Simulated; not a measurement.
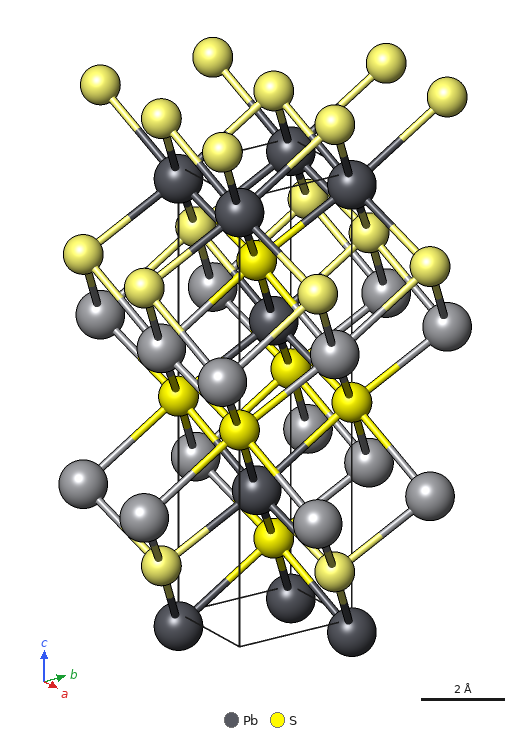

Structure drawing (ball-and-stick), viewed slightly off an axis. The lines enclose the conventional unit cell; boundary atoms appear with their images. Atoms just outside the outline that bond to atoms inside are added, in fainter colours.

PbS, space group R3m (No. 160), a = 4.25 Å, b = 4.25 Å, c = 11.04 Å, α = 90.00°, β = 90.00°, γ = 120.00°.

Run with DFT PBEsol, scalar-relativistic, plane waves, PAW and these settings: plane waves to 420 eV, k-points about 0.20 Å⁻¹ apart, Gaussian smearing of 0.02 eV, no spin polarisation.

Question: Classify it as metallic or gapped, with the value.

Answer: A semiconductor at this level, with a gap of 0.71 eV on the k-mesh (the true edges may lie between mesh points, so the gap can be somewhat smaller).

Question: How far is the cell from zero pressure?

Answer: The computed pressure is -5.1 GPa (stretched: it would shrink). The stress isn't hydrostatic: its largest component is 6.5 GPa in size.

Provenance: a structure listed in the Materials Project. The cell was then strained or its atoms displaced on purpose. A calculation with the program used it as input.

At this level of theory the cell isn't at rest (stretched, at -5 GPa), so its distances can differ from those at equilibrium, the more so the softer the solid.

Timing: the PBEsol single point behind this (2 atoms in its input) took 13 s on one thread (processor not recorded). The command was `dft run input.yaml --threads 1 --pin off --max-ram 1331MiB --backend cpu --events-out ev --progress --plain --runs-dir out`. The program was a development build.
